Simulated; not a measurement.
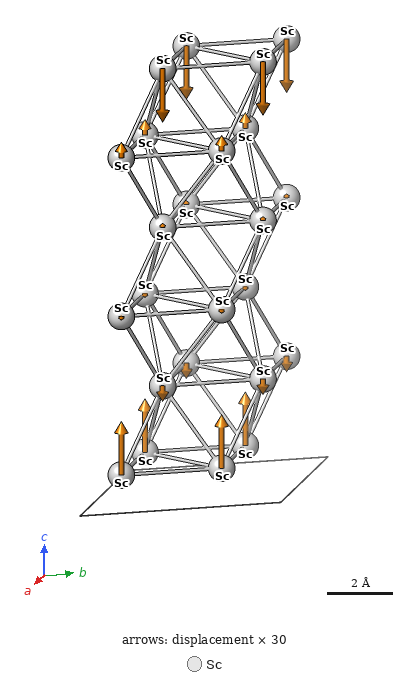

This is a relaxation of a slab of composition Sc (cut from the P6_3/mmc phase). The starting structure is drawn; orange arrows show the displacements, magnified 30 times.

Style: ball-and-stick. Shown: the 2 × 2 repeat of the cell, outlined in the plane, without the vacuum, slightly off an axis.

Case: (0 0 1) slab, atoms relaxed. The slab is the (0 0 1) face of Sc.

Theory: DFT PBEsol, scalar-relativistic, plane waves, PAW.

Input file:
```yaml
crystal:
  lattice:
    - [3.2769193511, 0.0, 0.0]
    - [-1.6384596755, 2.8378954042, 0.0]
    - [0.0, 0.0, 27.7062695259]
  atoms:
    - { symbol: Sc, position: [0.6666666667, 0.3333333333, 0.2706968541] }
    - { symbol: Sc, position: [0.3333333333, 0.6666666667, 0.3624181125] }
    - { symbol: Sc, position: [0.6666666667, 0.3333333333, 0.4541393708] }
    - { symbol: Sc, position: [0.3333333333, 0.6666666667, 0.5458606292] }
    - { symbol: Sc, position: [0.6666666667, 0.3333333333, 0.6375818875] }
    - { symbol: Sc, position: [0.3333333333, 0.6666666667, 0.7293031459] }
basis:
  ecutwfc: 420
kpoints:
  mp_grid: { grid: [12, 12, 1] }
hamiltonian:
  xc: pbesol
scf:
  occupations: { method: gaussian, width: 0.1 }
output:
  forces: true
  eigenvalues: true
relax:
  adjacent_minimum: "off"
  f_tol: 0.02
  max_steps: 60
efield:
  axis: 3
  dipole_correction: true
```

Question: Describe the change and its energy.

Answer: The largest moves relative to the structure's centre, 0.058 Å, are those of Sc1 and Sc6. Sc1 goes along the normal (+c). The cell stays as it was. Some distances before and after: Sc1–Sc2 3.168 → 3.108 Å, Sc2–Sc3 3.168 → 3.178 Å. After 2 geometry steps the energy has fallen by 13.0 meV per cell of the calculation. Largest force component: 0.19 eV/Å at the start, 0.0026 eV/Å at the end.

Cost: the PBEsol relaxation behind this (6 atoms in its input) took 48 s on one thread (processor not recorded). The program was a development build.
